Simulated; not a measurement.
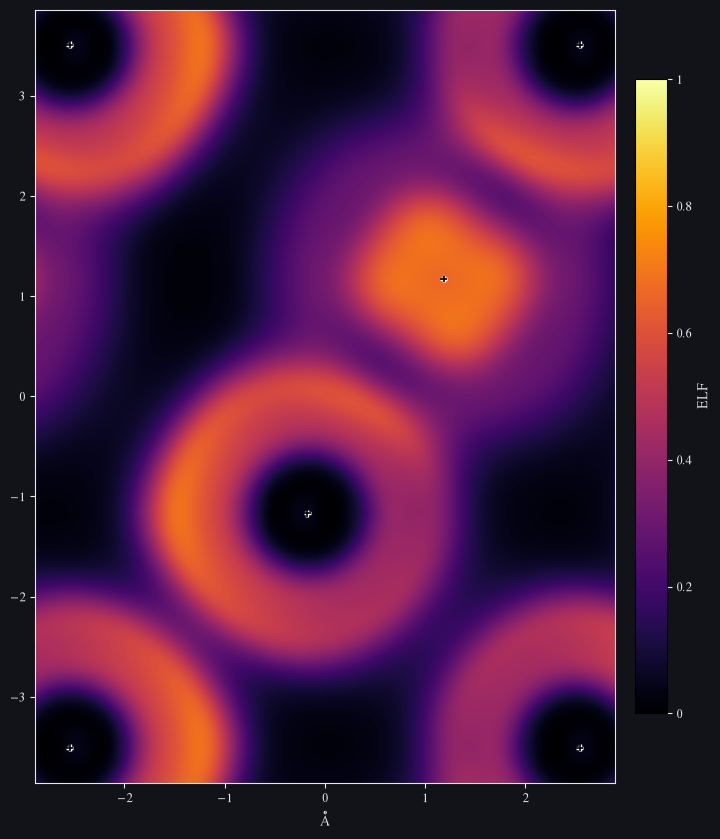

The electron localisation function on a plane through atoms (crosses mark nuclei in the plane).

All numbers below come from an electronic-structure code, DFT PBE+D3(BJ), scalar-relativistic, plane waves, PAW.

Candidates:
A. LuP (slab), a = 3.66 Å, b = 3.74 Å, c = 28.00 Å, α = 90.00°, β = 90.00°, γ = 90.00°. Changed on purpose from its base cell (strain along x -0.020, atoms relaxed).
B. Te₂Pt, a = 4.05 Å, b = 4.05 Å, c = 5.09 Å, α = 90.00°, β = 90.00°, γ = 120.00°. Space group P-3m1.

### Which candidate gave the map?

Candidate B: Te₂Pt on the (110) plane of the conventional cell, which holds Te and Pt. Te–Pt (2.71 Å): the ELF is about 0.50 at the midpoint.

Cost: of two timed runs behind this, the shorter took 6.6 s of wall time and the longer 52 s, on 2 threads of AMD EPYC 7571 or Intel Xeon Platinum 8259CL (Skylake/Cascade Lake). Shared hosts; development build.
